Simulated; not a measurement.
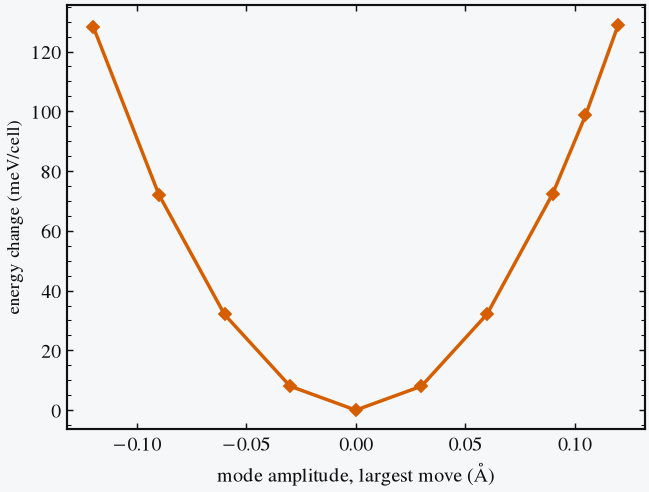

The picture above shows the energy change against mode amplitude.

Method: a normal mode of the cell frozen into a crystal at growing amplitude, by plane-wave density functional theory with PAW datasets, free energies less that of the undisturbed cell, pressure positive in compression; scalar-relativistic. Level: r2SCAN, no spin polarisation.

For which of these solids was it computed?
A. SnSe, P4/nmm (No. 129), 50.5 Å³/atom
B. BN, P6_3mc (No. 186), 6.0 Å³/atom
C. Si, Ia-3 (No. 206), 18.4 Å³/atom

Answer. C, Si: energy change from 0.0 meV/cell to 129.0 meV/cell. The others give: BN, energy change from 0.0 meV/cell to 1859.8 meV/cell; SnSe, energy change from 0.0 meV/cell to 120.4 meV/cell.

For BN, limits of the calculation: reference crystal is not relaxed.

For SnSe, limits of the calculation: reference crystal is not relaxed.

Run times: 30 of the runs behind this (r2SCAN single point; inputs of 4 to 8 atoms) took 1.5 to 29 s of wall time each (median 8.7 s), on 1 to 2 threads of various AMD EPYC and Intel Xeon processors. The hosts were shared, and the program was a development build.
